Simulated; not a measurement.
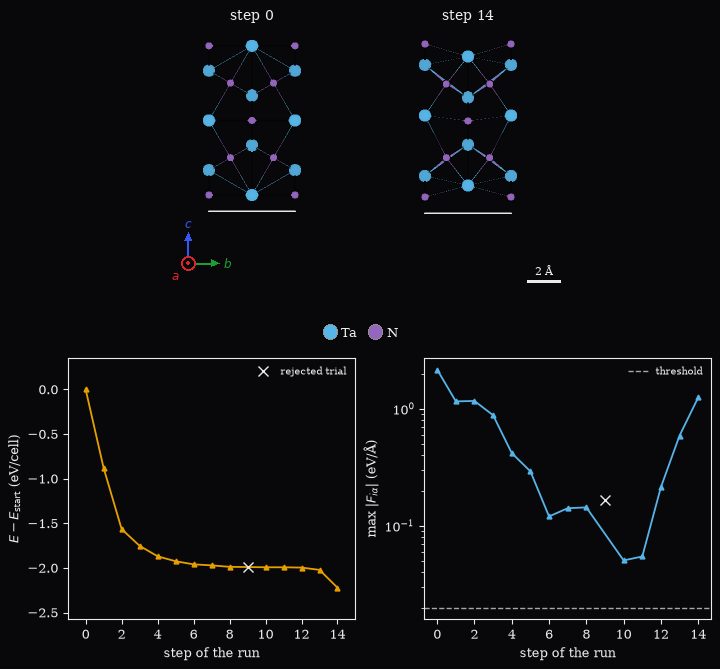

First and last geometry of a relaxation of a slab of composition TaN (cut from the P6/mmm phase), with the history of the run. A ball-and-stick model of the 2 × 1 repeat of the cell, outlined in the plane, without the vacuum, seen along the a axis.

Case: (1 0 0) slab, atoms relaxed. The slab is the (1 0 0) face of TaN.

Level of theory: DFT PBE, scalar-relativistic, plane waves, PAW. (plane-wave cutoff 420 eV; k-point mesh 12 × 7 × 1; occupations gaussian; smearing width 0.1 eV; no spin polarisation; dipole correction; atoms relaxed in a fixed cell; force threshold 0.02 eV/Å; at most 60 steps)

### Read the history and describe the run.

The run was cut off at its time limit before the relaxation converged, so the last structure is only a point on the way. The atom that moves furthest relative to the structure's centre is a Ta atom (0.65 Å along the normal (−c)). Largest moves by element: Ta 0.65 Å, N 0.13 Å. The lattice vectors keep their values. Among the contacts that change: Ta–Ta 3.372 → 3.973 Å, Ta–Ta 3.372 → 2.893 Å, N–Ta 2.632 → 2.153 Å, Ta–Ta 3.372 → 3.054 Å. Bond angles that change, for instance: Ta–N–Ta 180.0° → 147.7°, Ta–N–Ta 180.0° → 150.0°, Ta–N–Ta 180.0° → 165.7°. Over 13 accepted moves (14 points after the start) the energy falls by 2.222 eV per cell of the calculation. Largest force component: 2.2 eV/Å at the start, 1.2 eV/Å at the end. The line search rejected the trial step at point 9 of the run, counted from 0.

```
step  E − E(0), meV/atom  largest force component, eV/Å      note
   0                0.00                         2.1615          
   1              -62.92                         1.1575          
   2             -111.77                         1.1672          
   3             -125.15                         0.8807          
   4             -133.52                         0.4179          
   5             -137.47                         0.2919          
   6             -139.97                         0.1202          
   7             -140.78                         0.1414          
   8             -141.95                         0.1437          
   9             -141.90                         0.1669  rejected
  10             -142.30                         0.0506          
  11             -142.32                         0.0547          
  12             -142.55                         0.2141          
  13             -144.40                         0.5902          
  14             -158.69                         1.2499
```

The PBE relaxation behind this (14 atoms in its input) was stopped at its time limit after 51 min of wall time on one thread of Intel Xeon at 2.5 GHz (Skylake/Cascade Lake), with a peak memory of 1 GiB. Command: `dft run input.yaml --threads 1 --pin off --max-ram 2560MiB --backend cpu --events-out ev --progress --plain --runs-dir out`. The host was shared, so the time is rough. The program was a development build.
